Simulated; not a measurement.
**Al8Cu3: one change and its effect**

System: Al8Cu3 (slab, 11 atoms in the cell).
Method of run A: DFT PBE, scalar-relativistic, plane waves, PAW, no spin polarisation.

The structure derives from a Materials Project entry. Text and figures count atoms from 1; the logs count them from 0 in places.

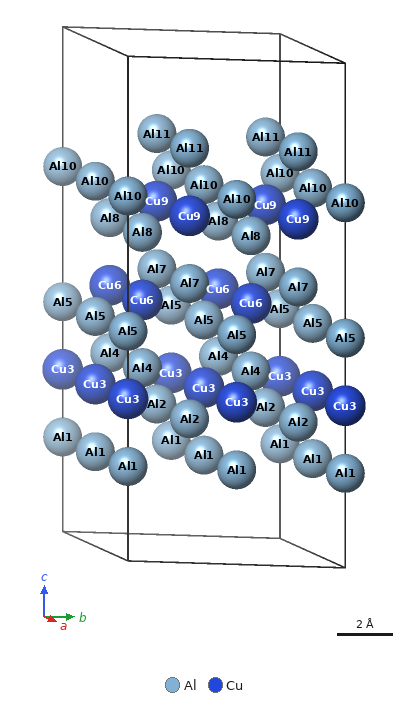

**Figure 1.** The structure as given in the input (spheres-only view of the 2 × 2 repeat of the cell, with the vacuum cut short, seen slightly off an axis; atoms are numbered from 1 in the order of the input). An atom can appear more than once, as a periodic image.

**Input, run A**
```yaml
crystal:
  lattice:
    - [4.0890373098, 0.0, 0.0]
    - [2.0442999082, 3.5413364718, 0.0]
    - [0.0, 0.0, 26.685605752]
  atoms:
    - { symbol: Al, position: [3.56652e-05, 3.56652e-05, 0.2810503936] }
    - { symbol: Al, position: [0.6667261087, 0.6667261087, 0.343607424] }
    - { symbol: Cu, position: [7.13304e-05, 7.13304e-05, 0.3748859392] }
    - { symbol: Al, position: [0.3334165521, 0.3334165521, 0.4061644544] }
    - { symbol: Al, position: [0.0001069956, 0.0001069956, 0.4687214848] }
    - { symbol: Cu, position: [0.3334522174, 0.3334522174, 0.5] }
    - { symbol: Al, position: [0.6667974391, 0.6667974391, 0.5312785152] }
    - { symbol: Al, position: [0.3334878826, 0.3334878826, 0.5938355456] }
    - { symbol: Cu, position: [0.6668331043, 0.6668331043, 0.6251140608] }
    - { symbol: Al, position: [0.000178326, 0.000178326, 0.656392576] }
    - { symbol: Al, position: [0.6668687695, 0.6668687695, 0.7189496064] }
basis:
  ecutwfc: 420
kpoints:
  mp_grid: { grid: [9, 9, 1] }
hamiltonian:
  xc: pbe
scf:
  occupations: { method: gaussian, width: 0.1 }
output:
  forces: true
  stress: true
  eigenvalues: true
efield:
  axis: 3
  dipole_correction: true
  ramp_width: 0.04
```

Launched with:
```bash
dft run input.yaml --threads 1 --pin off --max-ram 2560MiB --backend cpu --events-out ev --progress --plain --runs-dir out
```

Hardware: 1 thread of Intel Xeon (Granite Rapids), 192 GiB of memory available, shared host.

**Output, shortened to warnings, some set-up lines, iterations and results (run A)**
```
Basis set: ecut = 420 eV, 7505 PW (Γ), exchange–correlation on 60×60×360 points (8 copies of the dense FFT grid, shifted against one another)
Symmetry: 2 space group operations
k-points: 25 of 81 (time reversal used)
Initial density: superposition of atomic densities (neutral atoms: chi_scale 0, normalization atom), corrected by the library's trained network
[...]
SCF iter   1: F=—  HF=-24174.078896 eV  |F-HF|=—  |Δ(HF+E_count)|=         —  Δρ=2.59e-3  dr2=1.43e-1  ethr=1.77e-3  p=0.000 e·Å  D=1.07e-13 V/Å  ΔV_dip=-0.00 eV  …
SCF iter   2: F=—  HF=-24174.088250 eV  |F-HF|=—  |Δ(HF+E_count)|=   9.35e-3  Δρ=4.70e-3  dr2=5.88e-2  ethr=1.77e-4  p=0.000 e·Å  D=1.51e-6 V/Å  ΔV_dip=-0.00 eV  …
SCF iter   3: F=—  HF=-24174.078326 eV  |F-HF|=—  |Δ(HF+E_count)|=   9.92e-3  Δρ=7.34e-4  dr2=1.27e-2  ethr=7.26e-5  p=0.000 e·Å  D=1.56e-6 V/Å  ΔV_dip=-0.00 eV  …
SCF iter   4: F=—  HF=-24174.077910 eV  |F-HF|=—  |Δ(HF+E_count)|=   4.17e-4  Δρ=2.98e-4  dr2=1.83e-3  ethr=1.56e-5  p=0.000 e·Å  D=2.02e-6 V/Å  ΔV_dip=-0.00 eV  …
SCF iter   5: F=—  HF=-24174.077792 eV  |F-HF|=—  |Δ(HF+E_count)|=   1.18e-4  Δρ=1.01e-4  dr2=5.88e-5  ethr=2.26e-6  p=0.000 e·Å  D=1.21e-6 V/Å  ΔV_dip=-0.00 eV  …
SCF iter   6: F=—  HF=-24174.077981 eV  |F-HF|=—  |Δ(HF+E_count)|=   1.90e-4  Δρ=1.26e-4  dr2=3.65e-5  ethr=7.26e-8  p=0.000 e·Å  D=4.50e-7 V/Å  ΔV_dip=-0.00 eV  …
SCF iter   7: F=—  HF=-24174.077977 eV  |F-HF|=—  |Δ(HF+E_count)|=   4.53e-6  Δρ=2.55e-5  dr2=2.13e-6  ethr=4.51e-8  p=0.000 e·Å  D=3.43e-7 V/Å  ΔV_dip=-0.00 eV  …
SCF iter   8: F=—  HF=-24174.077977 eV  |F-HF|=—  |Δ(HF+E_count)|=   7.26e-7  Δρ=8.71e-6  dr2=2.75e-7  ethr=2.63e-9  p=0.000 e·Å  D=1.46e-7 V/Å  ΔV_dip=-0.00 eV  …
SCF iter   9: F=-24174.077977 eV  HF=-24174.077977 eV  |F-HF|=2.26e-8  |Δ(HF+E_count)|=   1.06e-7  Δρ=2.47e-6  dr2=2.64e-8  ethr=1.23e-10  p=0.000 e·Å  D=5.27e-8 V/Å  …
SCF 1 converged in 9 iterations: F = -24174.077977 eV  dr2 = 2.64e-8
SCF converged after 9 iterations
Free energy (F): -24174.077977 eV
Harris-Foulkes:  -24174.077977 eV  (|F-HF|=2.26e-8)
Internal energy: -24174.048837 eV  (E = F + TS)
E sigma→0 (E₀):  -24174.063407 eV
Entropy (-TS):   -0.029141 eV (-2.649 meV/atom)
Fermi energy:    1.802945 eV
Dipole field:    D = 0.000001 V/Å  (p = 0.000002 e·Å, saw-weighted, corrected)
Work function:   Φ+ = 4.4065 eV   Φ− = 4.4065 eV
Levels:          The Fermi level and band energies are counted from a zero that moves with the ramp; work functions are not
--- Per-component energies (eV) ---
  E_band       = -2044.219718
  E_kinetic    = 1070.406402
  E_local      = -82740.425619  (includes V_loc(G=0)·N_el)
  E_nonlocal   = 1228.489766
  E_hartree    = 40158.928264
  E_xc         = -582.560004
  E_vxc        = -573.029218  (∫ρ·V_xc dr)
  E_paw        = -8706.596755  (= ΣΔE_a)
  E_vpaw       = -1347.541192  (= ΣTr[D̂ρ^β])
  E_aug_tail   = 0.000758  (compensation charges beyond the density's cutoff)
  E_efield     = 0.000000  (sawtooth field / dipole correction)
  E_vefield    = 0.000000  (∫n·V_field dr)
  E_ewald      = 25397.708350
  E_smearing   = -0.029141  (= −TS)
  E_closure    = 0.000000  (closes the sum)
  Σ components = -24174.077977   (vs F -24174.077977, Δ=0.00e0)
--- Forces (eV/Å), atoms counted from 1 ---
  atom   1  Al     0.00023519     0.00013579     0.18090446
  atom   2  Al    -0.00006439    -0.00003718    -0.20020881
  atom   3  Cu     0.00002808     0.00001621     0.13853311
  atom   4  Al     0.00005610     0.00003239    -0.24994350
  atom   5  Al     0.00004892     0.00002825     0.06088889
  atom   6  Cu     0.00000002     0.00000001    -0.00000012
  atom   7  Al    -0.00004891    -0.00002824    -0.06088901
  atom   8  Al    -0.00005612    -0.00003240     0.24994346
  atom   9  Cu    -0.00002809    -0.00001622    -0.13853303
  atom  10  Al     0.00006439     0.00003718     0.20020879
  atom  11  Al    -0.00023518    -0.00013579    -0.18090452
  max |Σ_I F_I| component: 2.85e-7 eV/Å
--- Stress (GPa, compression-positive) ---
       -0.796544       0.001183      -0.001145
        0.001183      -0.797909      -0.000661
       -0.001145      -0.000661      -0.090348
  P = ⅓ Tr σ = -0.5616 GPa (-5.616 kbar)
```

Run B used a changed input.

**The two runs side by side**

```tsv
quantity	run A	run B
outcome	converged	converged
free energy per atom (eV)	−2197.6435	−2197.6442
energy per atom, smearing taken to zero (eV)	−2197.6421	−2197.6430
gap on the mesh (eV)	0.00	0.00
work function (eV)	4.41	4.41
largest force (eV/Å)	0.250	0.226
SCF iterations	9	9
irreducible k-points	25	49
plane waves at Γ	7505	7505
wall time (shared host)	25 s	54 s
```

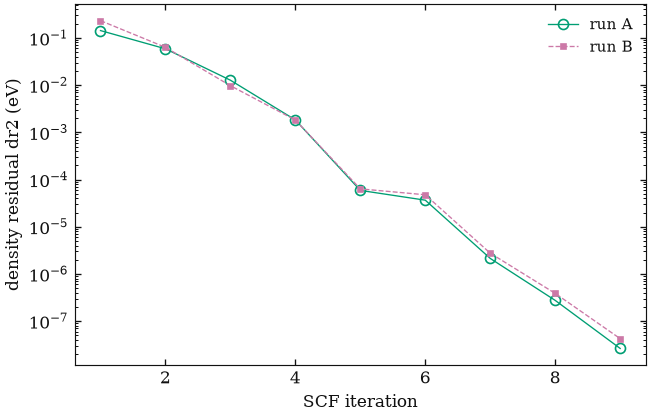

**Figure 2.** Convergence of the two runs: density residual dr2 against the SCF iteration. Run A takes 9 iterations in all, and run B takes 9.

Which change of the input explains these differences?

The change (lines with − go, lines with + come):
```diff
-  mp_grid: { grid: [9, 9, 1] }
+  mp_grid: { grid: [13, 13, 1] }
```

The free energy of run B is 0.8 meV per atom lower, which measures how much it depends on this numerical setting. The largest force goes from 0.250 to 0.226 eV/Å. The number of SCF iterations is the same. The irreducible k-points go from 25 to 49. On the same kind of shared host run B took about 2.2 times as long.

**Output, shortened to warnings, some set-up lines, iterations and results (run B)**
```
Basis set: ecut = 420 eV, 7505 PW (Γ), exchange–correlation on 60×60×360 points (8 copies of the dense FFT grid, shifted against one another)
Symmetry: 2 space group operations
k-points: 49 of 169 (time reversal used)
Initial density: superposition of atomic densities (neutral atoms: chi_scale 0, normalization atom), corrected by the library's trained network
[...]
SCF iter   1: F=—  HF=-24174.092256 eV  |F-HF|=—  |Δ(HF+E_count)|=         —  Δρ=2.75e-3  dr2=2.32e-1  ethr=1.77e-3  p=0.000 e·Å  D=1.07e-13 V/Å  ΔV_dip=-0.00 eV  …
SCF iter   2: F=—  HF=-24174.097997 eV  |F-HF|=—  |Δ(HF+E_count)|=   5.74e-3  Δρ=5.07e-3  dr2=6.32e-2  ethr=2.86e-4  p=-0.000 e·Å  D=-5.01e-7 V/Å  ΔV_dip=0.00 eV  …
SCF iter   3: F=—  HF=-24174.086668 eV  |F-HF|=—  |Δ(HF+E_count)|=   1.13e-2  Δρ=6.00e-4  dr2=9.72e-3  ethr=7.80e-5  p=-0.000 e·Å  D=-6.55e-7 V/Å  ΔV_dip=0.00 eV  …
SCF iter   4: F=—  HF=-24174.086523 eV  |F-HF|=—  |Δ(HF+E_count)|=   1.45e-4  Δρ=2.91e-4  dr2=1.82e-3  ethr=1.20e-5  p=-0.000 e·Å  D=-6.28e-7 V/Å  ΔV_dip=0.00 eV  …
SCF iter   5: F=—  HF=-24174.086501 eV  |F-HF|=—  |Δ(HF+E_count)|=   2.16e-5  Δρ=1.19e-4  dr2=6.34e-5  ethr=2.25e-6  p=-0.000 e·Å  D=-1.68e-7 V/Å  ΔV_dip=0.00 eV  …
SCF iter   6: F=—  HF=-24174.086684 eV  |F-HF|=—  |Δ(HF+E_count)|=   1.83e-4  Δρ=1.43e-4  dr2=4.75e-5  ethr=7.83e-8  p=-0.000 e·Å  D=-8.21e-8 V/Å  ΔV_dip=0.00 eV  …
SCF iter   7: F=—  HF=-24174.086679 eV  |F-HF|=—  |Δ(HF+E_count)|=   5.79e-6  Δρ=2.43e-5  dr2=2.75e-6  ethr=5.86e-8  p=-0.000 e·Å  D=-3.94e-8 V/Å  ΔV_dip=0.00 eV  …
SCF iter   8: F=—  HF=-24174.086680 eV  |F-HF|=—  |Δ(HF+E_count)|=   8.61e-7  Δρ=9.69e-6  dr2=3.87e-7  ethr=3.39e-9  p=-0.000 e·Å  D=-2.07e-9 V/Å  ΔV_dip=0.00 eV  …
SCF iter   9: F=-24174.086680 eV  HF=-24174.086680 eV  |F-HF|=3.86e-10  |Δ(HF+E_count)|=   1.06e-7  Δρ=2.75e-6  dr2=4.26e-8  ethr=1.23e-10  p=0.000 e·Å  D=6.41e-9 V/Å  …
SCF 1 converged in 9 iterations: F = -24174.086680 eV  dr2 = 4.26e-8
SCF converged after 9 iterations
Free energy (F): -24174.086680 eV
Harris-Foulkes:  -24174.086680 eV  (|F-HF|=3.86e-10)
Internal energy: -24174.059511 eV  (E = F + TS)
E sigma→0 (E₀):  -24174.073095 eV
Entropy (-TS):   -0.027169 eV (-2.470 meV/atom)
Fermi energy:    1.792245 eV
Dipole field:    D = 0.000000 V/Å  (p = 0.000001 e·Å, saw-weighted, corrected)
Work function:   Φ+ = 4.4092 eV   Φ− = 4.4092 eV
Levels:          The Fermi level and band energies are counted from a zero that moves with the ramp; work functions are not
--- Per-component energies (eV) ---
  E_band       = -2043.125092
  E_kinetic    = 1070.441075
  E_local      = -82741.693181  (includes V_loc(G=0)·N_el)
  E_nonlocal   = 1228.665162
  E_hartree    = 40160.099351
  E_xc         = -582.569715
  E_vxc        = -573.037682  (∫ρ·V_xc dr)
  E_paw        = -8706.711311  (= ΣΔE_a)
  E_vpaw       = -1347.739800  (= ΣTr[D̂ρ^β])
  E_aug_tail   = 0.000758  (compensation charges beyond the density's cutoff)
  E_efield     = 0.000000  (sawtooth field / dipole correction)
  E_vefield    = 0.000000  (∫n·V_field dr)
  E_ewald      = 25397.708350
  E_smearing   = -0.027169  (= −TS)
  E_closure    = -0.000000  (closes the sum)
  Σ components = -24174.086680   (vs F -24174.086680, Δ=0.00e0)
--- Forces (eV/Å), atoms counted from 1 ---
  atom   1  Al     0.00021813     0.00012594     0.18751573
  atom   2  Al     0.00003312     0.00001912    -0.18712137
  atom   3  Cu     0.00002907     0.00001679     0.12214880
  atom   4  Al    -0.00002355    -0.00001360    -0.22619823
  atom   5  Al     0.00001929     0.00001114     0.10932071
  atom   6  Cu     0.00000006     0.00000004    -0.00000024
  atom   7  Al    -0.00001930    -0.00001114    -0.10932049
  atom   8  Al     0.00002352     0.00001358     0.22619838
  atom   9  Cu    -0.00002903    -0.00001676    -0.12214894
  atom  10  Al    -0.00003306    -0.00001909     0.18712096
  atom  11  Al    -0.00021815    -0.00012596    -0.18751590
  max |Σ_I F_I| component: 5.91e-7 eV/Å
--- Stress (GPa, compression-positive) ---
       -0.699199       0.001145      -0.001219
        0.001145      -0.700520      -0.000704
       -0.001219      -0.000704      -0.205153
  P = ⅓ Tr σ = -0.5350 GPa (-5.350 kbar)
```
